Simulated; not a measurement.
**Energy of In2O3 along a strain of the cell**

System: In2O3 (P-1, 10 atoms in the cell).
Method: DFT PBE, scalar-relativistic, plane waves, PAW, no spin polarisation.

The 5 runs differ only in the geometry, by a strain of the cell at fixed fractional positions. Against run 3, the strain is εzz = η. The structure derives from an entry of the Crystallography Open Database.

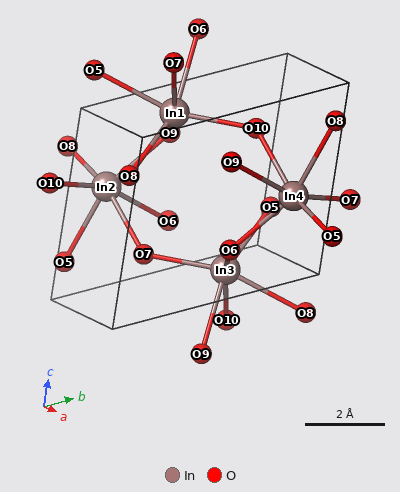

Figure 1. The structure of run 3 (ball-and-stick view of the cell of the calculation, set on other vectors, seen slightly off an axis; bonded neighbours outside the cell are drawn too; atoms are numbered from 1 in the order of the input).

### Input of run 3
```yaml
crystal:
  lattice:
    - [2.7285623518, 1.5072271549, 5.0330283465]
    - [-2.8465306926, 1.711554315, 5.0330283465]
    - [0.1179683409, -3.2187814699, 5.0330283465]
  atoms:
    - { symbol: In, position: [0.357202137, 0.357202137, 0.357202137] }
    - { symbol: In, position: [0.142797863, 0.142797863, 0.142797863] }
    - { symbol: In, position: [0.642797863, 0.642797863, 0.642797863] }
    - { symbol: In, position: [0.857202137, 0.857202137, 0.857202137] }
    - { symbol: O, position: [0.5465056545, 0.9534943455, 0.25] }
    - { symbol: O, position: [0.25, 0.5465056545, 0.9534943455] }
    - { symbol: O, position: [0.9534943455, 0.25, 0.5465056545] }
    - { symbol: O, position: [0.4534943455, 0.0465056545, 0.75] }
    - { symbol: O, position: [0.75, 0.4534943455, 0.0465056545] }
    - { symbol: O, position: [0.0465056545, 0.75, 0.4534943455] }
basis:
  ecutwfc: 520.0
kpoints:
  mp_grid: { grid: [6, 6, 6] }
hamiltonian:
  xc: pbe
scf:
  occupations: { method: gaussian, width: 0.05 }
output:
  forces: true
  stress: true
  eigenvalues: true
```

Command:
```bash
dft run input.yaml --threads 2 --pin off --max-ram 4096MiB --backend cpu --events-out ev --progress --plain --runs-dir out
```

Run 2 differs from it as follows:
```diff
-    - [2.7285623518, 1.5072271549, 5.0330283465]
-    - [-2.8465306926, 1.711554315, 5.0330283465]
-    - [0.1179683409, -3.2187814699, 5.0330283465]
+    - [2.7285623518, 1.5072271549, 4.8038295573]
+    - [-2.8465306926, 1.711554315, 4.8038295573]
+    - [0.1179683409, -3.2187814699, 4.8038295573]
```

### Results, with one run withheld

```tsv
run	strain parameter η (%)	free energy per atom, from the lowest run given (meV)	pressure (GPa)	gap on the mesh (eV)
1	−9.1176	51.31	12.81	1.23
2	−4.5539	?	?	?
3	0.0000	0.00	−2.40	0.76
4	2.2867	13.62	−5.09	0.59
5	4.5637	35.54	−7.41	0.42
```

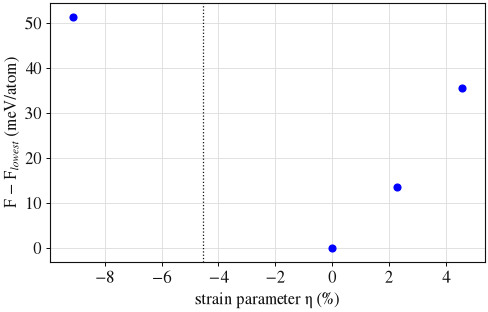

Figure 2. Free energy per atom of the runs given; the dotted line marks run 2.

Fit the runs given and predict run 2.

A quadratic polynomial in the coordinate, fitted to the 4 runs given, misses them by at most 0.59 meV per atom. With x = η + 0.5668, it reads F = −1.1965 + 2.2034 x + 0.97548 x² (meV per atom). At run 2 it gives 5.53 meV per atom, and the run itself gives 2.09. The fit has its minimum at η = −1.6962 %. The gap on the mesh goes, without turning, from 1.23 eV in run 1 to 0.42 eV in run 5; run 2 has 1.04 eV. These are gaps of this functional on this mesh, which can miss the band edges; they aren't the measured gap.

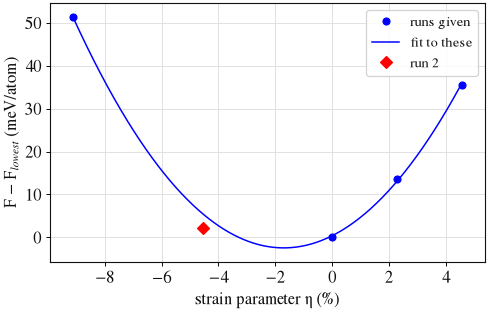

Figure 3. The fit and the withheld run.

### Output, shortened to warnings, some set-up lines, iterations and results (run 2)
```
Basis set: ecut = 520 eV, 3479 PW (Γ), exchange–correlation on 90×90×90 points (8 copies of the dense FFT grid, shifted against one another)
Symmetry: 2 space group operations
k-points: 112 of 216
Initial density: superposition of atomic densities (neutral atoms: chi_scale 0, normalization atom), corrected by the library's trained network
[...]
SCF iter   1: F=—  HF=-25796.259630 eV  |F-HF|=—  |Δ(HF+E_count)|=         —  Δρ=1.35e-3  dr2=6.86e-4  ethr=1.77e-3  ⟨swp⟩=6.2  Hψ=24509  notcnv=0  defer=54
SCF iter   2: F=—  HF=-25796.260330 eV  |F-HF|=—  |Δ(HF+E_count)|=   7.00e-4  Δρ=7.30e-4  dr2=1.62e-4  ethr=7.80e-7  ⟨swp⟩=2.2  Hψ=11700  notcnv=0  defer=249
SCF iter   3: F=—  HF=-25796.260690 eV  |F-HF|=—  |Δ(HF+E_count)|=   3.60e-4  Δρ=2.90e-4  dr2=8.99e-5  ethr=1.84e-7  ⟨swp⟩=2.0  Hψ=10364  notcnv=0  defer=52
SCF iter   4: F=—  HF=-25796.260765 eV  |F-HF|=—  |Δ(HF+E_count)|=   7.48e-5  Δρ=5.72e-5  dr2=3.92e-6  ethr=1.02e-7  ⟨swp⟩=2.0  Hψ=8828  notcnv=0  defer=52
SCF iter   5: F=—  HF=-25796.260767 eV  |F-HF|=—  |Δ(HF+E_count)|=   1.77e-6  Δρ=4.90e-5  dr2=2.62e-6  ethr=4.46e-9  ⟨swp⟩=2.1  Hψ=10347  notcnv=0  defer=52
SCF iter   6: F=—  HF=-25796.260767 eV  |F-HF|=—  |Δ(HF+E_count)|=   2.57e-7  Δρ=1.55e-5  dr2=2.68e-7  ethr=2.98e-9  ⟨swp⟩=2.0  Hψ=7410  notcnv=0  defer=52
SCF iter   7: F=-25796.260767 eV  HF=-25796.260767 eV  |F-HF|=9.99e-9  |Δ(HF+E_count)|=   2.58e-8  Δρ=2.59e-6  dr2=8.73e-9  ethr=1.14e-10  ⟨swp⟩=9.4  Hψ=24277  notcnv=0
SCF 1 converged in 7 iterations: F = -25796.260767 eV  dr2 = 8.73e-9
SCF converged after 7 iterations
Free energy (F): -25796.260767 eV
Harris-Foulkes:  -25796.260767 eV  (|F-HF|=9.99e-9)
Internal energy: -25796.260767 eV  (E = F + TS)
E sigma→0 (E₀):  -25796.260767 eV
Fermi energy:    9.243582 eV
--- Per-component energies (eV) ---
  E_band       = 11.383231
  E_kinetic    = 2031.287662
  E_local      = -5941.957459  (includes V_loc(G=0)·N_el)
  E_nonlocal   = 1774.234874
  E_hartree    = 2283.422964
  E_xc         = -1297.455759
  E_vxc        = -955.429053  (∫ρ·V_xc dr)
  E_paw        = -17592.097905  (= ΣΔE_a)
  E_vpaw       = -1463.603619  (= ΣTr[D̂ρ^β])
  E_aug_tail   = 0.004570  (compensation charges beyond the density's cutoff)
  E_ewald      = -7053.699715
  E_smearing   = -0.000000  (= −TS)
  E_closure    = 0.000000  (closes the sum)
  Σ components = -25796.260767   (vs F -25796.260767, Δ=0.00e0)
--- Forces (eV/Å), atoms counted from 1 ---
  atom   1  In     0.35492094    -0.29486065     0.19610877
  atom   2  In    -0.44969526    -0.34661955    -0.19060273
  atom   3  In    -0.35492094     0.29486065    -0.19610877
  atom   4  In     0.44969526     0.34661955     0.19060273
  atom   5  O     -0.00006129    -0.31004657     0.27449485
  atom   6  O     -0.14606168    -0.13464969    -0.15078571
  atom   7  O      0.02837710    -0.16664166    -0.11950063
  atom   8  O      0.00006129     0.31004657    -0.27449485
  atom   9  O      0.14606168     0.13464969     0.15078571
  atom  10  O     -0.02837710     0.16664166     0.11950063
  max |Σ_I F_I| component: 8.33e-17 eV/Å
--- Stress (GPa, compression-positive) ---
        3.360831       6.285376       0.197365
        6.285376       2.999535      -0.007823
        0.197364      -0.007823       6.198414
  P = ⅓ Tr σ = 4.1863 GPa (41.863 kbar)
```

Time and hardware: 5 timed runs behind this (PBE single point; inputs of 10 atoms) took 21 to 29 s of wall time each (median 26 s), on 2 threads of Intel Xeon Platinum 8375C (Ice Lake). The hosts were shared, so the times are rough. The program was a development build.
